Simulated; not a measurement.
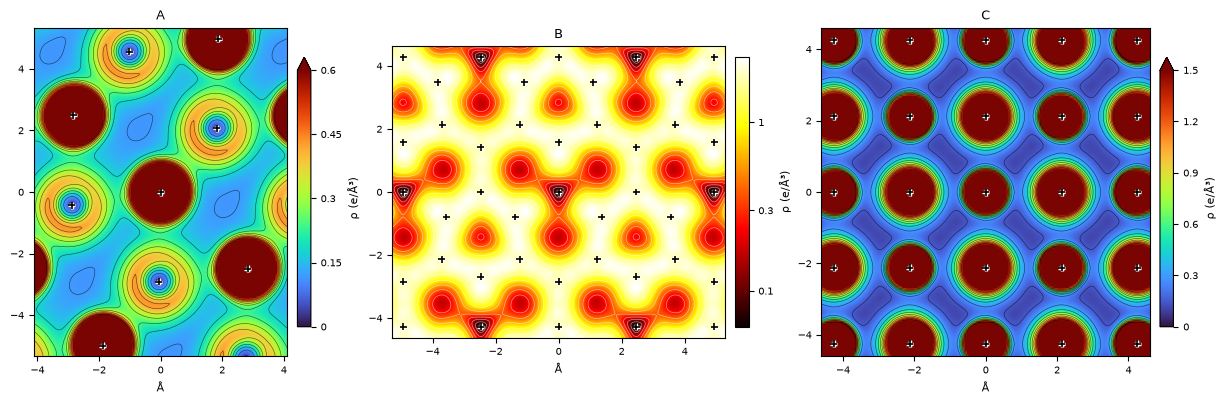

The valence pseudo-density of 3 systems, each on a plane through atoms (crosses mark nuclei in the plane).

Computed with an electronic-structure code, DFT PBE, scalar-relativistic, plane waves, PAW.

System 1: SiC$_{15}$ (cell with a defect), the (001) plane of the calculation cell. 

```
Si C
1.0
    -2.46653   -4.27216    0.00000
     4.93307    0.00000    0.00000
     0.00000    0.00000    8.46545
Si C
1 15
Direct
  0.50000 0.00000 0.25000
  0.49962 0.49981 0.25000
  0.00019 0.00038 0.25000
  0.00019 0.49981 0.25000
  0.50000 0.00000 0.75000
  0.50001 0.50000 0.75000
  0.00000 0.99999 0.75000
  0.00000 0.50000 0.75000
  0.12897 0.81448 0.25000
  0.16667 0.33333 0.25000
  0.68552 0.81448 0.25000
  0.68552 0.37103 0.25000
  0.33331 0.16669 0.75000
  0.33331 0.66661 0.75000
  0.83339 0.16669 0.75000
  0.83333 0.66667 0.75000
```

System 2: MgO, the (100) plane of the conventional cell. Space group Fm-3m; a structure from a database of computed crystals, not necessarily the ambient phase.

System 3: ZrSi, the (11̄0) plane of the calculation cell. Space group Cmcm.

```cif
data_structure
_symmetry_space_group_name_H-M 'P 1'
_symmetry_Int_Tables_number 1
_cell_length_a 6.5251
_cell_length_b 6.5251
_cell_length_c 7.5374
_cell_angle_alpha 73.293
_cell_angle_beta 73.293
_cell_angle_gamma 70.589
_cell_volume 283.29
loop_
_atom_site_label
_atom_site_type_symbol
_atom_site_fract_x
_atom_site_fract_y
_atom_site_fract_z
_atom_site_occupancy
Zr1 Zr 0.64115 0.89115 0.17743 1
Zr2 Zr 0.14115 0.39115 0.17743 1
Zr3 Zr 0.89115 0.14115 0.67743 1
Zr4 Zr 0.39115 0.64115 0.67743 1
Zr5 Zr 0.60885 0.35885 0.32257 1
Zr6 Zr 0.10885 0.85885 0.32257 1
Zr7 Zr 0.85885 0.60885 0.82257 1
Zr8 Zr 0.35885 0.10885 0.82257 1
Si1 Si 0.43395 0.68395 0.03930 1
Si2 Si 0.93395 0.18395 0.03930 1
Si3 Si 0.68395 0.93395 0.53930 1
Si4 Si 0.18395 0.43395 0.53930 1
Si5 Si 0.81605 0.56605 0.46070 1
Si6 Si 0.31605 0.06605 0.46070 1
Si7 Si 0.06605 0.81605 0.96070 1
Si8 Si 0.56605 0.31605 0.96070 1
```

Q: Match each panel to its system.

A: Panel A is system 3, ZrSi: the plane holds Zr and Si. Zr–Si (2.75 Å): ρ at the midpoint is about 0.27 e/Å³. Panel B is system 1, SiC$_{15}$: the plane holds Si and C. C–C (1.35 Å): ρ is about 2.3 e/Å³ halfway. Panel C is system 2, MgO: the plane holds Mg and O. Mg–O (2.13 Å): ρ at the midpoint is about 0.32 e/Å³.

Wall time of the runs: PBE cell relaxation (2 atoms), 2.6 s on 4 threads of Arm Neoverse V1; PBE single point (16 atoms), 29 s on 4 threads of Intel Xeon at 2.7 GHz; PBE relaxation (16 atoms), 46 s on 4 threads of Intel Xeon at 2.7 GHz. Launch command of the longest: `dft run input.yaml --threads 4 --pin off --max-ram 10240MiB --backend cpu --events-out ev --progress --plain --runs-dir out`. This isn't a like-for-like benchmark. The hosts were shared with other jobs. The program was a development build.
